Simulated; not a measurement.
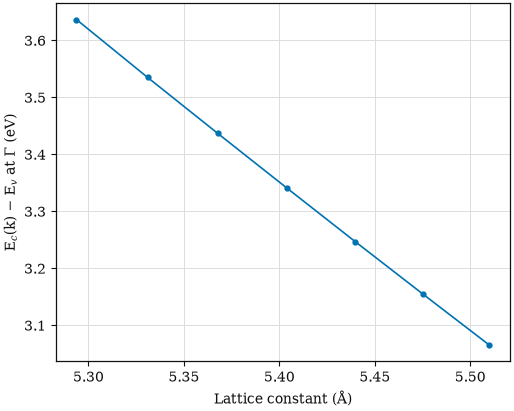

Lowest conduction level at Γ, counted from the valence-band top at Γ.

System: zincblende ZnS, space group F-43m, 2 atoms in the primitive cell. The cell is scaled uniformly. HSE06, built-in PAW, no spin polarisation, no spin-orbit coupling, 5×5×5 k mesh, 420 eV cutoff, Fermi-Dirac smearing of 0.05 eV.

**How does this level move from a = 5.294 Å to a = 5.510 Å?**

Γ falls by 0.57 eV.

**What is the deformation potential dE/d ln V?**

A straight line against ln V has a slope of −4.8 eV at Γ.

The values:
| cell | Γ (eV) |
| --- | --- |
| a = 5.294 Å | 3.64 |
| a = 5.331 Å | 3.54 |
| a = 5.368 Å | 3.44 |
| a = 5.404 Å | 3.34 |
| a = 5.440 Å | 3.25 |
| a = 5.475 Å | 3.16 |
| a = 5.510 Å | 3.07 |

The PAW data sets were made with another functional. The k mesh is thin for exact exchange.

Timing: 7 timed runs behind this (inputs of 2 atoms) took 54 s to 9.5 min of wall time each (median 63 s), on 2 threads of Intel Xeon at 2.5 GHz (Skylake/Cascade Lake). The hosts were shared with other jobs. The program was a development build.
